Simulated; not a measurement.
Convergence test: the plane-wave cutoff (density cutoff scaled with it) is varied and all else is held.
Cu (P-1, 1 atom in the cell); the program, DFT PBEsol, scalar-relativistic, plane waves, PAW; 14×14×14 k-mesh, Gaussian smearing of 0.1 eV.
ΔE is the free energy less its value at the largest setting, 600 eV.
Dashed lines or grey bands mark the tolerance: 1 meV/atom.
Values: 200 eV, 250 eV, 300 eV, 350 eV, 420 eV and 600 eV.

**How do the results converge (to 1 meV/atom)?**

The free energy at the last setting but one, 420 eV, is still more than 1 meV/atom from the largest setting's value, so the scan doesn't show it converged. It is off by 15000 meV/atom at 200 eV, 300 meV/atom at 300 eV and 3 meV/atom at 420 eV (always above it). The smaller bases give higher energies, which fall towards the limit as the basis grows.

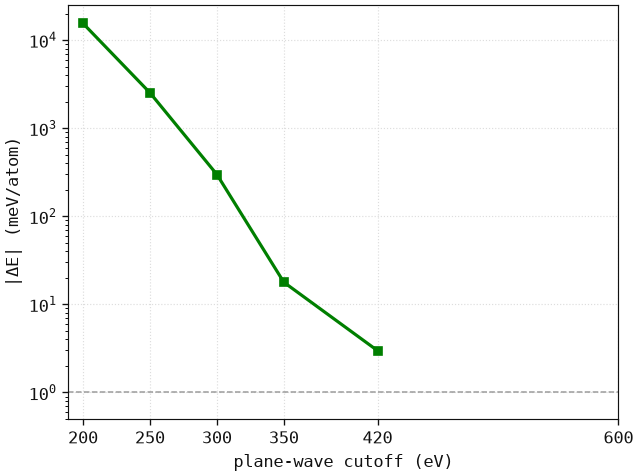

Run times: 6 timed runs behind this (PBEsol single point) took 22 to 42 s of wall time each (median 26 s), on one thread of Intel Xeon at 2.5 GHz (Skylake/Cascade Lake). The hosts were shared with other jobs. The program was a development build.
